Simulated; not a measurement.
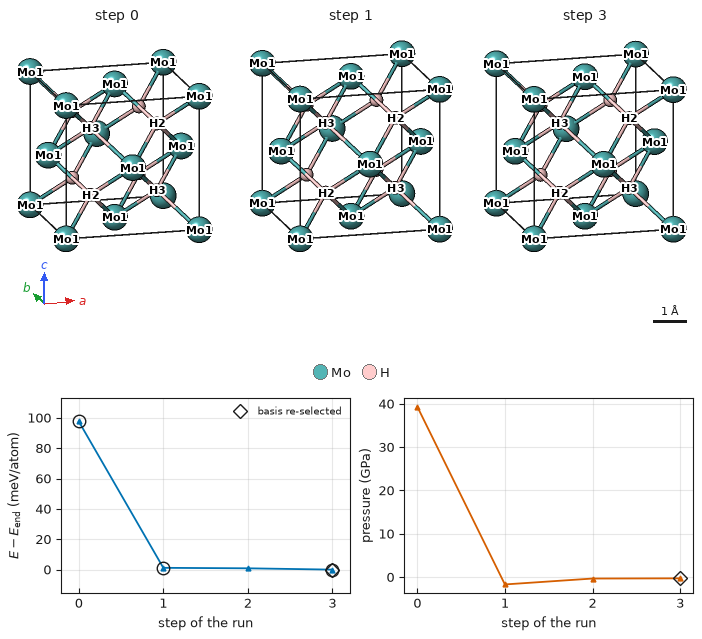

Frames of a relaxation of a crystal of MoH2 (a generated structure, set up in Fm-3m) (coarse preliminary run), marked on the history of the run. Style: ball-and-stick. Shown: the conventional cell (4 times the calculation's cell), slightly off an axis. Lengths and directions refer to the drawn axes.

Case: V → Mo on all its sites, cell and atoms relaxed.

All numbers below come from DFT r2SCAN, scalar-relativistic, plane waves, PAW.

The input:
```yaml
crystal:
  lattice:
    - [0.0, 2.0995282458, 2.0995282458]
    - [2.0995282458, 0.0, 2.0995282458]
    - [2.0995282458, 2.0995282458, 0.0]
  atoms:
    - { symbol: Mo, position: [0.0, 0.0, 0.0] }
    - { symbol: H, position: [0.25, 0.25, 0.25] }
    - { symbol: H, position: [0.75, 0.75, 0.75] }
basis:
  ecutwfc: 500
kpoints:
  mp_grid: { grid: [8, 8, 8] }
hamiltonian:
  xc: r2scan
scf:
  occupations: { method: gaussian, width: 0.1 }
output:
  forces: true
  stress: true
  eigenvalues: true
relax:
  adjacent_minimum: "off"
  f_tol: 0.05
  max_steps: 60
  cell: { stress_tol: 0.5 }
```

Run as
```bash
dft run input.yaml --threads 1 --pin off --max-ram 2560MiB --backend cpu --events-out ev --progress --plain --runs-dir out
```

**What happens along the run?**

The energy falls by 97.6 meV per atom in 2 accepted moves (3 points after the start). All forces vanish by symmetry, so only the cell relaxes. Pressure: 39.34 GPa at the start and −0.28 GPa at the end. At 1 point the geometry stayed and the basis and grid were re-selected for the new cell (energy shift of 0.9 meV per atom at most each time). No atom moves by more than 0.005 Å relative to the cell. Cell: a = b = c 4.199 → 4.395 Å (+4.7 %). Volume +14.6 %. Some distances before and after: Mo1–Mo1 2.969 → 3.107 Å, Mo1–H2 1.818 → 1.903 Å. The space group stays Fm-3m (No. 225). The run took 5 s on 1 thread of Arm Neoverse V2, with other jobs on the host, peak memory 0.33 GiB. Energy changes below include the shifts from bases selected anew. From step 0 to 1: volume +15.3 %, energy −96.4 meV per atom. From step 1 to 3: volume −0.6 %, energy −1.2 meV per atom.

| step | E − E(0), meV/atom | pressure, GPa | volume, Å³/atom | note |
| --- | --- | --- | --- | --- |
| 0 | 0.00 | 39.34 | 6.170 |  |
| 1 | -96.42 | -1.69 | 7.117 |  |
| 2 | -96.74 | -0.33 | 7.072 |  |
| 3 | -97.60 | -0.28 | 7.072 | same geometry, new basis |
